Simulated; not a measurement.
A periodic structure is given below.

```yaml
crystal:
  lattice:
    - [-4.89659, 0.00000, 0.02199]
    - [-0.04126, 0.00000, -8.80486]
    - [0.00000, -8.13217, 0.00000]
  atoms:
    - { symbol: Si, position: [0.59720, 0.83624, 0.56279] }
    - { symbol: Si, position: [0.40297, 0.83641, 0.93721] }
    - { symbol: O, position: [0.80199, 0.50021, 0.99990] }
    - { symbol: O, position: [0.84893, 0.71947, 0.55206] }
    - { symbol: O, position: [0.50013, 0.84609, 0.75001] }
    - { symbol: Si, position: [0.90297, 0.33641, 0.93721] }
    - { symbol: Si, position: [0.90297, 0.66393, 0.06279] }
    - { symbol: O, position: [0.34892, 0.78047, 0.44802] }
    - { symbol: O, position: [0.69818, 0.99996, 0.49990] }
    - { symbol: O, position: [0.65124, 0.78070, 0.05206] }
    - { symbol: O, position: [0.84892, 0.28047, 0.44802] }
    - { symbol: O, position: [0.15125, 0.71970, 0.94802] }
    - { symbol: Si, position: [0.09720, 0.33624, 0.56279] }
    - { symbol: O, position: [0.65125, 0.21970, 0.94802] }
    - { symbol: O, position: [0.30199, 0.00021, 0.99990] }
    - { symbol: O, position: [0.34893, 0.21947, 0.55206] }
    - { symbol: O, position: [0.00013, 0.34609, 0.75001] }
    - { symbol: Si, position: [0.09720, 0.66376, 0.43721] }
    - { symbol: O, position: [0.00004, 0.65408, 0.25001] }
    - { symbol: Si, position: [0.40297, 0.16393, 0.06279] }
    - { symbol: Si, position: [0.59720, 0.16376, 0.43721] }
    - { symbol: O, position: [0.19818, 0.49996, 0.49990] }
    - { symbol: O, position: [0.15124, 0.28070, 0.05206] }
    - { symbol: O, position: [0.50004, 0.15408, 0.25001] }
```

What crystal do these data define?

The formula is SiO2. Within 0.01 Å the space group is C222_1 (No. 20), base-centred orthorhombic. Atoms per cell: 24 (8 Si, 16 O). Around each Si lie four O in a tetrahedral arrangement at 1.60 to 1.61 Å. The coordination shell of O holds two Si at 1.60 to 1.61 Å. The bonds build a three-dimensional framework.

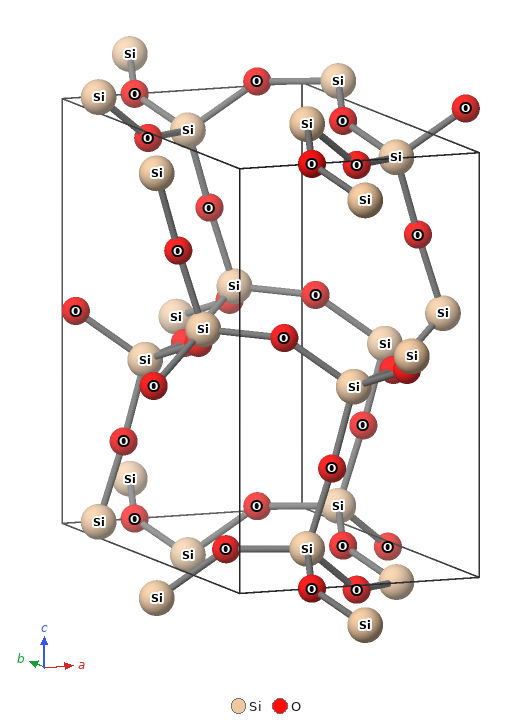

The image is a ball-and-stick drawing of a crystal, viewed slightly off an axis. The box is the drawn cell (a repeat of the simulation cell); atoms on or close to its faces, edges and corners are drawn wherever they repeat. Periodic images bonded to atoms of the box are shown as well.

The model was built from a structure listed in the Materials Project. What is shown is the relaxed result from DFT LDA, scalar-relativistic, plane waves, PAW.

Time and hardware: a run of the LDA cell relaxation behind this (12 atoms in its input) took 13 min of wall time on 2 threads of AMD EPYC 7R43 (Zen 3), with a peak memory of 0.85 GiB. Command: `dft run input.yaml --threads 2 --pin off --max-ram 5120MiB --backend cpu --events-out ev --progress --plain --runs-dir out`. The host was shared, and the program was a development build.
